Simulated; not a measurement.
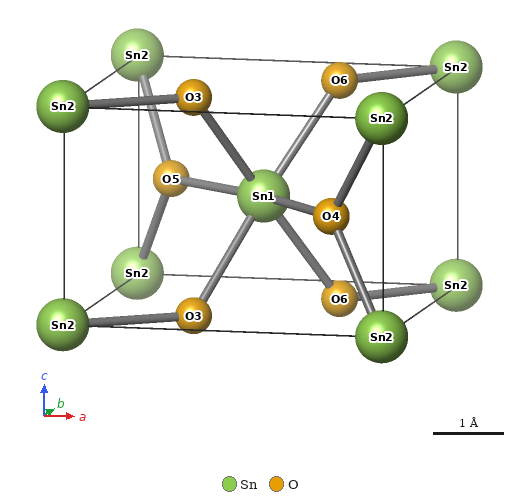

The structure (ball-and-stick view of the cell of the calculation, seen slightly off an axis; atoms are numbered from 1 in the order of the input). An atom can appear more than once, as a periodic image. Near neighbours in the periodic cell (some may lie outside the picture): Sn has 6 O at 2.02 to 2.11 Å; O has 3 Sn at 2.02 to 2.11 Å.

# SnO2: a failed or faulty run and its cure

System: SnO2 (6 atoms in the cell).
Method of run A: DFT, LDA, plane waves, PAW, PAW set soft_1, no spin polarisation.

The structure derives from a Materials Project entry. The run did not end well. Text and figures count atoms from 1; the logs count them from 0 in places.

**The input, run A**
```yaml
crystal:
  lattice:
    - [4.7201335122, 0.0, 0.0]
    - [0.0, 4.7206343096, 0.0]
    - [0.0, 0.0, 3.1888226875]
  atoms:
    - { symbol: Sn, position: [0.5065055932, 0.5075136948, 0.5] }
    - { symbol: Sn, position: [-0.0065189374, 0.0075252158, 0.0] }
    - { symbol: O, position: [0.3434992233, 0.2648135857, 0.0] }
    - { symbol: O, position: [0.7954100038, 0.1793932686, 0.5] }
    - { symbol: O, position: [0.1565502827, 0.7648561987, 0.5] }
    - { symbol: O, position: [0.7046395022, 0.6793506556, 0.0] }
basis:
  ecutwfc: 520.0
kpoints:
  mp_grid: { grid: [6, 6, 8] }
hamiltonian:
  xc: lda
  pseudopotentials: { kind: paw, paw: { folder: soft_1 } }
scf:
  occupations: { method: gaussian, width: 0.05 }
  max_iter: 5
output:
  forces: true
  eigenvalues: true
  stress: true
```

Command:
```bash
dft run input.yaml --threads 2 --pin off --max-ram 4096MiB --backend cpu --events-out ev --progress --plain --runs-dir out
```

Hardware: 2 threads of Intel Xeon @ 2.90GHz (Ice Lake), 192 GiB of memory available, shared host.

**Output, shortened to warnings, some set-up lines, iterations and results (run A)**
```
Warning: [file] the record states the generating functional pbe (its physics header spells it `PBE`), which answers neither for hamiltonian.xc's functional nor for the lda family's — results may be inconsistent (PPs are generated against a specific XC)
Warning: [file] the record states the generating functional pbe (its physics header spells it `PBE`), which answers neither for hamiltonian.xc's functional nor for the lda family's — results may be inconsistent (PPs are generated against a specific XC)
Error: did not converge after 5 iterations: dr2 = 1.72e-5 (threshold 1.00e-7), under the density mixer `msr1`, which `scf.mixing.algorithm: auto` chose by the deck's other keys (type `scf.mixing.algorithm: msr1` to keep it); raise `scf.max_iter`, which need not help a stalled SCF, or adjust the mixing (`scf.mixing`) or, under a smearing, its width (`scf.occupations.width`, in either direction: …
Basis set: ecut = 520 eV, 1931 PW (Γ)
Symmetry: 2 space group operations
k-points: 100 of 288 (time reversal used)
Initial density: superposition of atomic densities (chi_scale 0.1, normalization cell, long waves kept (reshape's long-wave potential 0.01 eV rms))
[...]
SCF iter   1: F=—  HF=-13980.982937 eV  |F-HF|=—  |Δ(HF+E_count)|=         —  Δρ=6.86e-2  dr2=2.50e0  ethr=3.10e-3  ⟨swp⟩=6.1  Hψ=14573  notcnv=0  defer=2
SCF iter   2: F=—  HF=-13980.467393 eV  |F-HF|=—  |Δ(HF+E_count)|=   5.16e-1  Δρ=3.46e-2  dr2=6.34e-1  ethr=3.10e-3  ⟨swp⟩=3.0  Hψ=7020  notcnv=0  defer=180
SCF iter   3: F=—  HF=-13980.295608 eV  |F-HF|=—  |Δ(HF+E_count)|=   1.72e-1  Δρ=4.67e-3  dr2=1.35e-2  ethr=1.22e-3  ⟨swp⟩=7.1  Hψ=22746  notcnv=0
SCF iter   4: F=—  HF=-13980.293865 eV  |F-HF|=—  |Δ(HF+E_count)|=   1.74e-3  Δρ=8.39e-4  dr2=3.47e-4  ethr=2.60e-5  ⟨swp⟩=4.7  Hψ=16464  notcnv=0
SCF iter   5: F=—  HF=-13980.293980 eV  |F-HF|=—  |Δ(HF+E_count)|=   1.15e-4  Δρ=1.58e-4  dr2=1.72e-5  ethr=6.67e-7  ⟨swp⟩=6.0  Hψ=17954  notcnv=0
automatic band count: iteration 5 solves 32 bands in place of 31: the SCF can't look for a level among the bands left out, or has no iteration left to take one in, so it keeps every band
Error: did not converge after 5 iterations: dr2 = 1.72e-5 (threshold 1.00e-7), under the density mixer `msr1`, which `scf.mixing.algorithm: auto` chose by the deck's other keys (type `scf.mixing.algorithm: msr1` to keep it); raise `scf.max_iter`, which need not help a stalled SCF, or adjust the …
```

**What went wrong, and how is the input to be mended?**

This input holds a deliberate fault: too few SCF iterations. The cap is below what the field needs. The run did not converge: “did not converge after 5 iterations: dr2 = 1.72e-5 (threshold 1.00e-7), under the density mixer `msr1`, which `scf.mixing.algorithm: auto` chose by the deck's other keys (type `scf.mixing.algorithm: msr1` to keep it) …” Its last values aren't those of a finished run. Warnings of the run: the PAW datasets were made with another functional. Likely cause: The residual was still falling when the limit of 5 iterations cut the run off.

A run of the same system that converges differs from this input as follows (lines with − go, lines with + come):
```diff
-  max_iter: 5
```

**Output, shortened to warnings, some set-up lines, iterations and results (run B)**
```
Warning: [file] the record states the generating functional pbe (its physics header spells it `PBE`), which answers neither for hamiltonian.xc's functional nor for the lda family's — results may be inconsistent (PPs are generated against a specific XC)
Warning: [file] the record states the generating functional pbe (its physics header spells it `PBE`), which answers neither for hamiltonian.xc's functional nor for the lda family's — results may be inconsistent (PPs are generated against a specific XC)
Basis set: ecut = 520 eV, 1931 PW (Γ)
Symmetry: 2 space group operations
k-points: 100 of 288 (time reversal used)
Initial density: superposition of atomic densities (chi_scale 0.1, normalization cell, long waves kept (reshape's long-wave potential 0.01 eV rms))
[...]
SCF iter   1: F=—  HF=-13980.982937 eV  |F-HF|=—  |Δ(HF+E_count)|=         —  Δρ=6.86e-2  dr2=2.50e0  ethr=3.10e-3  ⟨swp⟩=6.1  Hψ=14573  notcnv=0  defer=2
SCF iter   2: F=—  HF=-13980.467393 eV  |F-HF|=—  |Δ(HF+E_count)|=   5.16e-1  Δρ=3.46e-2  dr2=6.34e-1  ethr=3.10e-3  ⟨swp⟩=3.0  Hψ=7020  notcnv=0  defer=180
SCF iter   3: F=—  HF=-13980.295244 eV  |F-HF|=—  |Δ(HF+E_count)|=   1.72e-1  Δρ=4.71e-3  dr2=1.38e-2  ethr=1.22e-3  ⟨swp⟩=2.6  Hψ=5376  notcnv=0  defer=180
SCF iter   4: F=—  HF=-13980.293876 eV  |F-HF|=—  |Δ(HF+E_count)|=   1.37e-3  Δρ=8.99e-4  dr2=3.90e-4  ethr=2.66e-5  ⟨swp⟩=2.6  Hψ=5884  notcnv=0  defer=80
SCF iter   5: F=—  HF=-13980.293977 eV  |F-HF|=—  |Δ(HF+E_count)|=   1.01e-4  Δρ=1.61e-4  dr2=1.75e-5  ethr=7.49e-7  ⟨swp⟩=2.2  Hψ=5658  notcnv=0  defer=80
SCF iter   6: F=—  HF=-13980.293978 eV  |F-HF|=—  |Δ(HF+E_count)|=   8.81e-7  Δρ=5.25e-5  dr2=1.42e-6  ethr=3.37e-8  ⟨swp⟩=2.5  Hψ=5272  notcnv=0  defer=80
SCF iter   7: F=-13980.293977 eV  HF=-13980.293977 eV  |F-HF|=7.74e-9  |Δ(HF+E_count)|=   2.72e-7  Δρ=8.55e-6  dr2=5.16e-8  ethr=1.92e-10  ⟨swp⟩=9.3  Hψ=16840  notcnv=0
SCF 1 converged in 7 iterations: F = -13980.293977 eV  dr2 = 5.16e-8
SCF converged after 7 iterations
Free energy (F): -13980.293977 eV
Harris-Foulkes:  -13980.293977 eV  (|F-HF|=7.74e-9)
Internal energy: -13980.293977 eV  (E = F + TS)
E sigma→0 (E₀):  -13980.293977 eV
Fermi energy:    9.869484 eV
--- Per-component energies (eV) ---
  E_band       = -122.282449
  E_kinetic    = 1015.765096
  E_local      = -3130.985475  (includes V_loc(G=0)·N_el)
  E_nonlocal   = 518.813096
  E_hartree    = 1419.232352
  E_xc         = -529.883364
  E_vxc        = -522.983757  (∫ρ·V_xc dr)
  E_paw        = -9067.415756  (= ΣΔE_a)
  E_vpaw       = -841.356551  (= ΣTr[D̂ρ^β])
  E_aug_tail   = 0.001047  (compensation charges beyond the density's cutoff)
  E_ewald      = -4207.058441
  E_core_change = 1.237468  (= ΣΔE_core)
  E_smearing   = -0.000000  (= −TS)
  E_closure    = 0.000000  (closes the sum)
  Σ components = -13980.293977   (vs F -13980.293977, Δ=0.00e0)
--- Forces (eV/Å), atoms counted from 1 ---
  atom   1  Sn    -0.82432044    -0.78590132     0.00000000
  atom   2  Sn     0.82589814    -0.78682705     0.00000000
  atom   3  O     -0.59874901     0.46028749     0.00000000
  atom   4  O      0.30375015     0.32602711     0.00000000
  atom   5  O      0.59773862     0.45974182     0.00000000
  atom   6  O     -0.30431720     0.32666008     0.00000000
  max |Σ_I F_I| component: 1.19e-5 eV/Å
--- Stress (GPa, compression-positive) ---
       -0.372521      -0.000994       0.000000
       -0.000994      -2.901936       0.000000
        0.000000       0.000000       0.704883
  P = ⅓ Tr σ = -0.8565 GPa (-8.565 kbar)
```

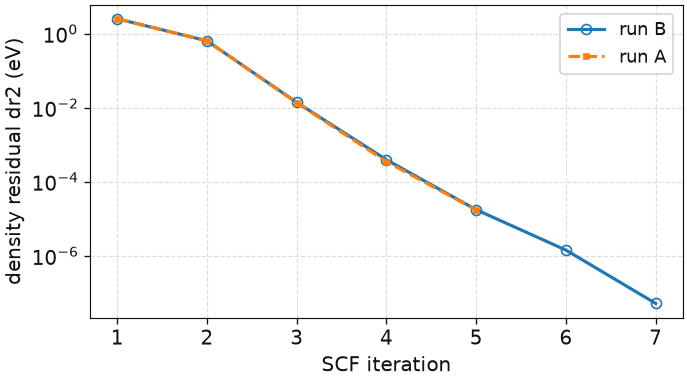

Convergence of the two runs: density residual dr2 against the SCF iteration. Run B takes 7 iterations in all, and run A stops after 5.

**The two runs side by side**

| quantity | run A | run B |
| --- | --- | --- |
| outcome | not converged | converged |
| free energy per atom (eV) | – | −2330.0490 |
| gap on the mesh (eV) | – | 1.26 |
| pressure (GPa) | – | −0.86 |
| volume per atom (Å³) | – | 11.84 |
| largest force (eV/Å) | – | 1.141 |
| SCF iterations | – | 7 |
| irreducible k-points | – | 100 |
| plane waves at Γ | – | 1931 |
| wall time (shared host) | 11 s | 13 s |

Notes on run B: Warnings of the run: the PAW datasets were made with another functional.
